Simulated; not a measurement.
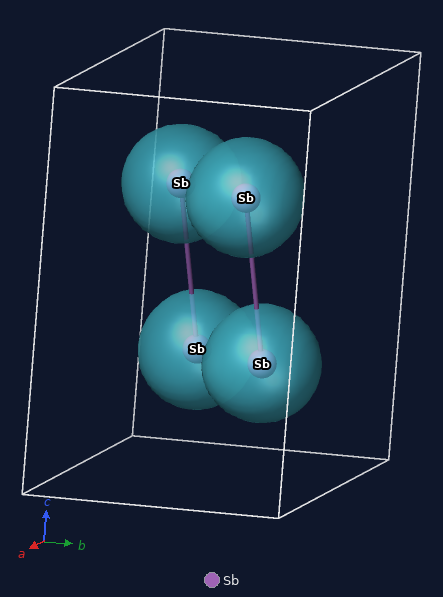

*Sb. Isosurface of the valence charge density (pseudo) at 0.6 e/Å³ (cyan), seen slightly off an axis. Sticks mark near contacts.*

Space group P2₁/m; a structure from a database of computed crystals, not necessarily the ambient phase; not relaxed (largest force 0.6 eV/Å); computed pressure about −2 GPa in this cell.

Theory: Kohn-Sham DFT of a periodic cell, r2SCAN, built-in PAW.

Core electrons are frozen (PAW), and the valence fields are smoothed inside the atomic spheres.

Question: How is the density connected at this value?

Answer: At this value the density breaks into separate islands; it holds about 70 % of the electrons treated as valence (semicore included). It bridges none of the near contacts. It is pinched off along the sampled Sb–Sb (2.96 Å) and Sb–Sb (3.02 Å) contacts. On the grid the lowest density along these lines, outside the cores, is 0.34 e/Å³ (Sb–Sb, 2.96 Å) and 0.31 e/Å³ (Sb–Sb, 3.02 Å).

Question: Does the calculation make it a metal, or give it a gap?

Answer: It has no gap at the Fermi level at this level of theory.

A run of the r2SCAN single point behind this (4 atoms in its input) took 28 s of wall time on 2 threads of Arm Neoverse V1, with a peak memory of 0.77 GiB. Command: `dft run input.yaml --threads 2 --pin off --max-ram 5632MiB --backend cpu --events-out ev --progress --plain --runs-dir out`. The host was shared, and the program was a development build.
